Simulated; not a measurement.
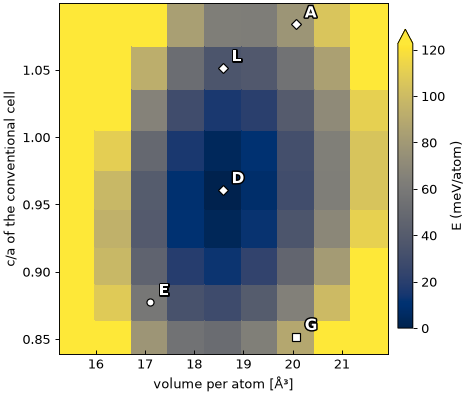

YSi2 (P6/mmm, No. 191; 3 atoms in the cell). 
- The energy is mapped over volume and the cell's shape.
- First axis: volume per atom. Second axis: c/a of the conventional cell.
- Nothing is relaxed (symmetry fixes all fractional coordinates).
- Grid: 9 × 9 points.
- Points are written as (first, second).
- Energies are in meV/atom, from the lowest grid point.
- All numbers below come from DFT PBEsol, scalar-relativistic, plane waves, PAW. Settings: cutoff 420 eV, k-mesh 12×12×12, methfessel-paxton smearing 0.35 eV, no spin polarisation.

In the figure: one coloured cell a grid point, one colour for all values above the top of the scale, lettered points.

### Is A the lowest point of the computed grid?

No. A lies 78 meV/atom above the lowest grid point, which is at (18.59 Å³, 0.961).

### What kind of point is each of D, E, L: minimum, saddle, maximum or slope?

D: minimum; E: on a slope; L: on a slope. (In these two coordinates alone; a stationary point may lie a little off the grid point.)

Timing: the run behind this (3 atoms in its input) took 6.3 min (wall time) on one thread of Arm Neoverse V2. The command was `dft run input.yaml --threads 1 --pin off --max-ram 2048MiB --backend cpu --events-out ev --progress --plain --runs-dir out`. The host was shared, so the time is rough. The program was a development build.
